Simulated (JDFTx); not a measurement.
## Energy of KCl along an even scaling of the cell

System: KCl (Fm-3m, 2 atoms in the cell).
Method: Kohn-Sham DFT of a periodic cell, LDA, PseudoDojo-SR-LDA-0.4.1-standard, no spin polarisation (JDFTx 1.7.0 (patched build)).

The 7 runs differ only in the geometry, by an even scaling of the cell at fixed fractional positions. The structure derives from an entry of the Crystallography Open Database.

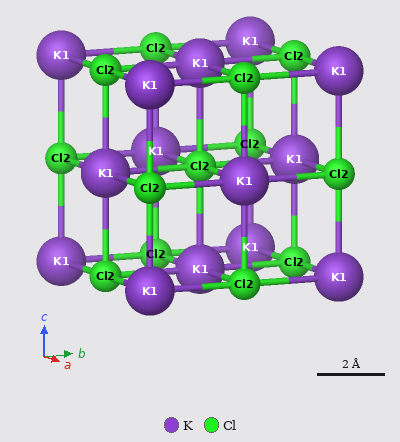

Figure 1. The structure of run 4 (ball-and-stick view of the cell 4 times as large as that of the calculation, set on its symmetry axes, seen at an oblique angle; atoms are numbered from 1 in the order of the input).

## Input of run 4
```
lattice Face-Centered Cubic 11.8919331187
coords-type Lattice
ion K      0.0000000000     0.0000000000     0.0000000000 1
ion Cl     0.5000000000     0.5000000000     0.5000000000 1

ion-species pseudo/K.upf
ion-species pseudo/Cl.upf
elec-cutoff 36 288
elec-ex-corr lda-PW
kpoint-folding 7 7 7
elec-smearing Fermi 0.0018374661
elec-n-bands 14
electronic-SCF nIterations 100 energyDiffThreshold 1e-09
electronic-minimize nIterations 30 energyDiffThreshold 1e-7
forces-output-coords Cartesian

dump-name run.$VAR
dump End Ecomponents EigStats BandEigs Kpoints Forces Stress
```

Command:
```bash
jdftx -c 2 -i KCl.in -o KCl.out
```

Lattice vectors (Å) and fractional positions of run 4:
```
   0.000000    3.146470    3.146470
   3.146470    0.000000    3.146470
   3.146470    3.146470    0.000000
K   0.000000  0.000000  0.000000
Cl  0.500000  0.500000  0.500000
```

Run 3 has the same physical settings and fractional positions; its lattice vectors (Å) are:
```
   0.000000    3.125352    3.125352
   3.125352    0.000000    3.125352
   3.125352    3.125352    0.000000
```

## Results, with one run withheld

```tsv
run	volume per atom (Å³)	free energy per atom, from the lowest run given (meV)	pressure (GPa)	gap on the mesh (eV)
1	29.282	0.00	−0.96	4.96
2	29.905	4.47	−1.34	4.88
3	30.528	?	?	?
4	31.151	17.44	−1.98	4.74
5	31.774	25.61	−2.23	4.68
6	32.397	34.70	−2.45	4.62
7	33.020	44.61	−2.65	4.56
```

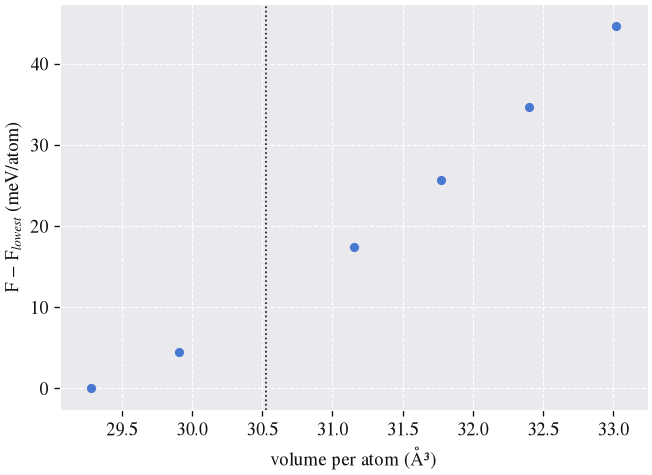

Figure 2. Free energy per atom of the runs given; the dotted line marks run 3.

Fit the runs given and predict run 3.

A cubic polynomial in V^(−2/3) (the Birch–Murnaghan form), fitted to the 6 runs given, misses them by under 0.01 meV per atom. With x = V^(−2/3) − 0.10088 Å⁻², it reads F = 18.169 − 5777.6 x + 3.6377e+05 x² + 1.8956e+06 x³ (meV per atom). At run 3 it gives 10.34 meV per atom, and the run itself gives 10.34. The slope of the fit gives a pressure −dF/dV of −1.67 GPa there, and the run prints −1.68 GPa. The fit has no minimum inside this range. The gap on the mesh goes, without turning, from 4.96 eV in run 1 to 4.56 eV in run 7; run 3 has 4.81 eV. These are gaps of this functional on this mesh, which can miss the band edges; they aren't the measured gap.

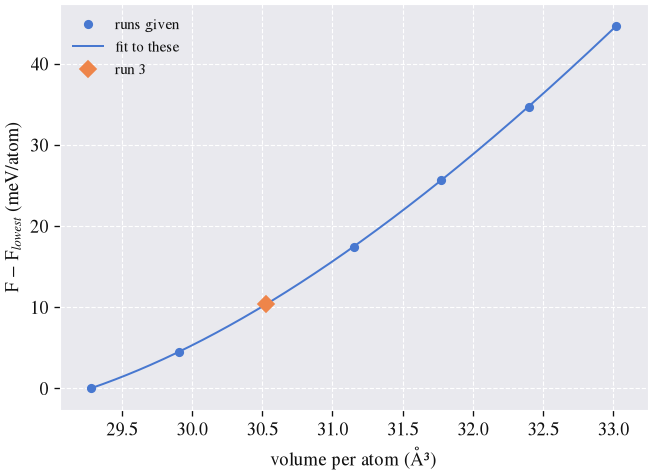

Figure 3. The fit and the withheld run.

## Some lines of the output (run 3)
```
[...]
unit cell volume = 412.025
     Etot =      -43.6670737090160159
	HOMO-LUMO gap: +0.176823
	Optical gap  : +0.176823 at state 0 ( [ +0.000000 +0.000000 +0.000000 ] spin 0 )
```

Notes on the run: WARNING: large normalization error in atomic orbital 2s (integral: 0.983987).

Timing: 7 timed runs behind this (LDA equation of state; inputs of 2 atoms) needed 26 to 29 s of wall time each (median 28 s), on 2 threads of Intel Xeon 6975P-C (Granite Rapids). The hosts were shared with other jobs.
